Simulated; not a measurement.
**Band-structure calculation, with input and output: Bi2Te3 (part 2 of 2)**

The same run, continued: Bi2Te3 (R-3m, 5 atoms in the cell); DFT, PBEsol, all-electron LAPW, scalar-relativistic, no spin polarisation; 7×7×7 k-mesh, Fermi–Dirac smearing of 0.08 eV. The structure derives from an entry of the Crystallography Open Database.

Geometry of the input (Å; fractional positions):
```
2.1930  1.2661  10.1657
-2.1930  1.2661  10.1657
0.0000  -2.5323  10.1657
Bi 0.4000  0.4000  0.4000
Bi 0.6000  0.6000  0.6000
Te 0.0000  0.0000  0.0000
Te 0.2095  0.2095  0.2095
Te 0.7905  0.7905  0.7905
```

Output, continued
```
  k-point 43: bands = ["-147.2201", "-147.2201", "-147.0455", "-141.6510", "-141.6510", "-136.8044", "-136.8044", "-136.8027", "-136.8027", "-136.8027", "-136.8027", "-136.8009", "-136.8009", "-136.8005", "-136.8005", "-136.8005", "-136.8005", "-136.8000", "-136.8000", "-97.3249", "-97.3248", "-97.3212", "-97.3212", "-97.3211", "-97.3211", "-97.1673", "-97.1391", "-97.1391", "-79.8571", "-79.8571", "-79.8571", "-79.8571", "-79.8565", "-79.8565", "-24.7660", "-24.7659", "-24.7605", "-24.7594", "-24.7582", "-24.7580", "-24.7573", "-24.7572", "-24.7558", "-24.7557", "-24.6046", "-24.6000", "-24.5999", "-24.5726", "-24.5724", "-11.2510", "-11.2490", "-11.2473", "-11.2455", "-11.2376", "-11.2364", "-11.2355", "-11.2347", "-11.2342", "-11.2331", "-1.1484", "-0.8849", "1.0348", "2.0759", "3.6847", "8.5989", "9.1230", "9.6539", "9.7114", "9.8826", "10.0779", "10.7936", "11.1342", "11.6587", "12.4691", "12.8200", "13.4261", "14.0936", "14.1944", "14.5455", "16.4503", "17.0155", "17.2280", "17.8964", "17.9009", "18.8560", "19.0539", "19.3947", "19.7941"]
--- Löwdin populations: 5 sites ---
  site symbol       q [e]
     0     Bi     82.6680
     1     Bi     82.6680
     2     Te     52.2688
     3     Te     52.1131
     4     Te     52.1131
  spilling = 0.000525 (of n_electrons = 322.000000)
```

File dos.tsv
```
# E-E_F[eV]	g_bin_mean(E)[states/eV]	N(E)
# format = dft-dos/2
# fermi_ev = 12.011247
# fermi_mp_grid = 7 7 7
# fermi_mp_shift = 0 0 0
# g_bin_mean(E): the states in a bin one row spacing wide, centred on E, divided by that spacing. States that the method places at a single energy (under output.dos.method: tetrahedron, those of a tetrahedron whose four corners have one energy) are counted whole in the row whose bin holds that energy (on the edge of two bins, in the lower row). The sum of g_bin_mean over a run of rows, times the row spacing, is the number of states from half a spacing under the first of them to half a spacing over the last (a plain sum, not the trapezoid rule).
-14.000000	0.000000e0	1.180000e2
-13.800000	0.000000e0	1.180000e2
-13.600000	0.000000e0	1.180000e2
-13.400000	3.096975e-1	1.180074e2
-13.200000	8.419061e-1	1.181486e2
-13.000000	1.014645e0	1.183174e2
-12.800000	1.514000e0	1.185749e2
-12.600000	1.868848e0	1.189221e2
-12.400000	2.005885e0	1.193069e2
-12.200000	2.126245e0	1.197192e2
-12.000000	2.586290e0	1.201691e2
-11.800000	3.117883e0	1.207451e2
-11.600000	3.472895e0	1.214352e2
-11.400000	1.637890e0	1.219196e2
-11.200000	1.221282e0	1.221945e2
-11.000000	5.647997e0	1.228846e2
-10.800000	2.636035e0	1.239347e2
-10.600000	1.981205e0	1.241699e2
-10.400000	3.026479e0	1.247128e2
-10.200000	2.553738e0	1.252530e2
-10.000000	3.410442e0	1.258079e2
-9.800000	2.710403e0	1.265209e2
-9.600000	1.759650e0	1.269267e2
-9.400000	1.288838e0	1.272272e2
-9.200000	9.441894e-1	1.274522e2
-9.000000	6.866630e-1	1.276064e2
-8.800000	6.207693e-1	1.277340e2
-8.600000	5.115223e-1	1.278533e2
-8.400000	3.407568e-1	1.279357e2
-8.200000	1.536138e-1	1.279884e2
-8.000000	1.023244e-2	1.280000e2
-7.800000	0.000000e0	1.280000e2
-7.600000	0.000000e0	1.280000e2
-7.400000	0.000000e0	1.280000e2
-7.200000	0.000000e0	1.280000e2
-7.000000	0.000000e0	1.280000e2
-6.800000	0.000000e0	1.280000e2
-6.600000	0.000000e0	1.280000e2
-6.400000	0.000000e0	1.280000e2
-6.200000	0.000000e0	1.280000e2
-6.000000	0.000000e0	1.280000e2
-5.800000	0.000000e0	1.280000e2
-5.600000	0.000000e0	1.280000e2
-5.400000	7.787725e-2	1.280000e2
-5.200000	9.867991e-1	1.280997e2
-5.000000	2.242264e0	1.283892e2
-4.800000	2.386722e0	1.289128e2
-4.600000	1.694335e0	1.293199e2
-4.400000	2.286555e0	1.296661e2
-4.200000	3.312502e0	1.302211e2
-4.000000	4.266914e0	1.310161e2
-3.800000	4.579843e0	1.319107e2
-3.600000	5.094184e0	1.328434e2
-3.400000	4.754214e0	1.339116e2
-3.200000	3.488547e0	1.346960e2
-3.000000	4.257241e0	1.354214e2
-2.800000	5.457820e0	1.364037e2
-2.600000	5.162081e0	1.375302e2
-2.400000	4.184343e0	1.384482e2
-2.200000	3.356674e0	1.391926e2
-2.000000	3.082894e0	1.398166e2
-1.800000	3.376276e0	1.404575e2
-1.600000	3.289823e0	1.411320e2
-1.400000	3.523952e0	1.417782e2
-1.200000	6.595643e0	1.427477e2
-1.000000	6.987204e0	1.442538e2
-0.800000	4.073857e0	1.453890e2
-0.600000	1.170971e0	1.458572e2
-0.400000	3.027203e-1	1.459879e2
-0.200000	7.746465e-3	1.459999e2
0.000000	0.000000e0	1.460000e2
0.200000	4.222195e-3	1.460001e2
0.400000	9.546083e-2	1.460033e2
0.600000	9.233320e-1	1.460937e2
0.800000	3.575445e0	1.464149e2
1.000000	5.303808e0	1.474119e2
1.200000	5.734839e0	1.485834e2
1.400000	4.579854e0	1.496226e2
1.600000	3.249349e0	1.503870e2
1.800000	3.442232e0	1.510144e2
2.000000	3.438593e0	1.517334e2
2.200000	2.805325e0	1.523710e2
2.400000	2.508507e0	1.528676e2
2.600000	4.122289e0	1.535522e2
2.800000	3.228821e0	1.542760e2
3.000000	3.763029e0	1.549744e2
3.200000	4.168053e0	1.557842e2
3.400000	3.552890e0	1.565613e2
3.600000	3.715923e0	1.572541e2
3.800000	2.915768e0	1.579442e2
4.000000	2.706503e0	1.584876e2
4.200000	2.675545e0	1.590543e2
4.400000	2.412046e0	1.595323e2
4.600000	3.380599e0	1.601042e2
4.800000	2.930908e0	1.607896e2
5.000000	2.145128e0	1.612564e2
5.200000	2.605782e0	1.617460e2
5.400000	1.837638e0	1.621725e2
5.600000	2.438574e0	1.626089e2
5.800000	2.765726e0	1.631325e2
6.000000	2.606786e0	1.636982e2
6.200000	1.856359e0	1.641144e2
6.400000	2.222830e0	1.645092e2
6.600000	2.615991e0	1.649943e2
6.800000	3.263364e0	1.655738e2
7.000000	3.319583e0	1.662468e2
7.200000	4.123968e0	1.669664e2
7.400000	4.251871e0	1.678422e2
7.600000	4.464040e0	1.686903e2
7.800000	4.396502e0	1.695969e2
8.000000	4.219723e0	1.704607e2
```

File populations.tsv
```
# site	symbol	l	j	q
# orbitals = lowdin
# n_electrons = 322.000000
# spilling = 0.000525
# projection_atom_Bi: 1s2 2s2 2p6 3s2 3p6 3d10 4s2 4p6 4d10 4f14 5s2 5p6 5d10 6s2 6p3
# projection_atom_Te: 1s2 2s2 2p6 3s2 3p6 3d10 4s2 4p6 4d10 5s2 5p4
0	Bi	0_1S	-	2.000000
0	Bi	0_2S	-	1.999999
0	Bi	0_3S	-	1.999995
0	Bi	0_4S	-	1.999949
0	Bi	0_5S	-	1.999397
0	Bi	0_6S	-	1.962960
0	Bi	1_2P	-	6.000000
0	Bi	1_3P	-	5.999999
0	Bi	1_4P	-	5.999977
0	Bi	1_5P	-	5.998333
0	Bi	1_6P	-	2.708981
0	Bi	2_3D	-	10.000000
0	Bi	2_4D	-	9.999997
0	Bi	2_5D	-	9.998385
0	Bi	3_4F	-	13.999998
1	Bi	0_1S	-	2.000000
1	Bi	0_2S	-	1.999999
1	Bi	0_3S	-	1.999995
1	Bi	0_4S	-	1.999949
1	Bi	0_5S	-	1.999397
1	Bi	0_6S	-	1.962960
1	Bi	1_2P	-	6.000000
1	Bi	1_3P	-	5.999999
1	Bi	1_4P	-	5.999977
1	Bi	1_5P	-	5.998333
1	Bi	1_6P	-	2.708981
1	Bi	2_3D	-	10.000000
1	Bi	2_4D	-	9.999997
1	Bi	2_5D	-	9.998385
1	Bi	3_4F	-	13.999998
2	Te	0_1S	-	2.000000
2	Te	0_2S	-	1.999986
2	Te	0_3S	-	1.999792
2	Te	0_4S	-	1.997351
2	Te	0_5S	-	1.871158
2	Te	1_2P	-	6.000000
2	Te	1_3P	-	5.999984
2	Te	1_4P	-	5.998813
2	Te	1_5P	-	4.402759
2	Te	2_3D	-	9.999998
2	Te	2_4D	-	9.998927
3	Te	0_1S	-	2.000000
3	Te	0_2S	-	1.999988
3	Te	0_3S	-	1.999815
3	Te	0_4S	-	1.997650
3	Te	0_5S	-	1.902999
3	Te	1_2P	-	6.000000
3	Te	1_3P	-	5.999986
3	Te	1_4P	-	5.998953
3	Te	1_5P	-	4.214584
3	Te	2_3D	-	9.999998
3	Te	2_4D	-	9.999094
4	Te	0_1S	-	2.000000
4	Te	0_2S	-	1.999988
4	Te	0_3S	-	1.999815
4	Te	0_4S	-	1.997650
4	Te	0_5S	-	1.902999
4	Te	1_2P	-	6.000000
4	Te	1_3P	-	5.999986
4	Te	1_4P	-	5.998953
4	Te	1_5P	-	4.214584
4	Te	2_3D	-	9.999998
4	Te	2_4D	-	9.999094
```

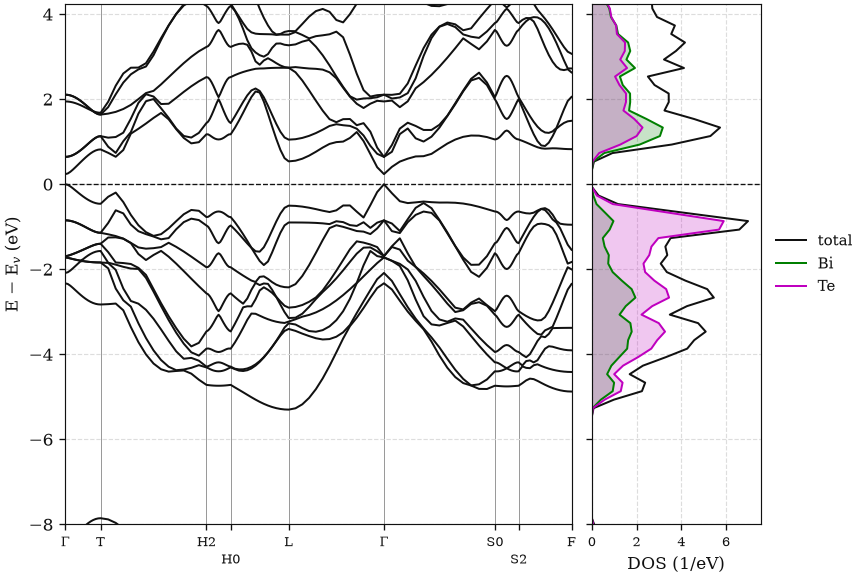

*Band structure along Γ–T–H2–H0–L–Γ–S0–S2–F and density of states (projected on atomic shells), with energies from the valence-band top.*

There is a gap of 0.24 eV on this path, direct, at Γ.

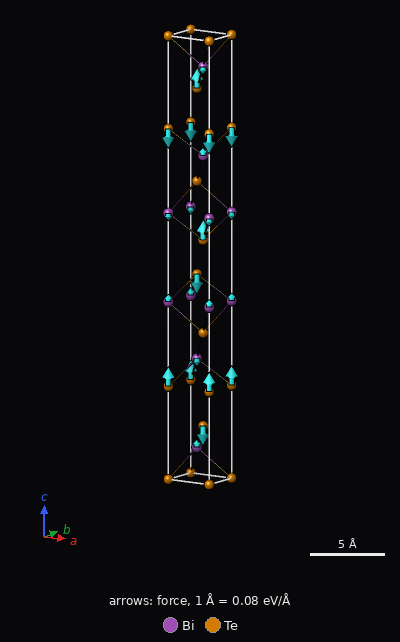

*Forces on the atoms as teal arrows (ball-and-stick view of the cell 3 times as large as that of the calculation, set on its symmetry axes, seen slightly off an axis).*

The largest act on Te4, Te5 (0.11 eV/Å); Bi1, Bi2 (0.05 eV/Å). Atoms are counted from 1 in the order of the input and aren't labelled in the picture. The geometry is not a stationary point of this energy.

Results in brief

- outcome: converged
- space group (tolerance 0.01 Å): R-3m (166)
- electrons in bands: 146
- free energy: −1725521.8769 eV
- Fermi energy: 12.011 eV
- pressure: −0.58 GPa
- electronic character: gap of 0.24 eV
- largest force (length of the vector): 0.113 eV/Å
- wall time: 2.5 min (CPU time 4.9 min)
- peak memory: 0.91 GiB

Notes

Spin–orbit coupling is left out, which matters for Bi.

Hardware: 2 threads of Arm Neoverse V2. The host was shared with other jobs. The program was a development build.
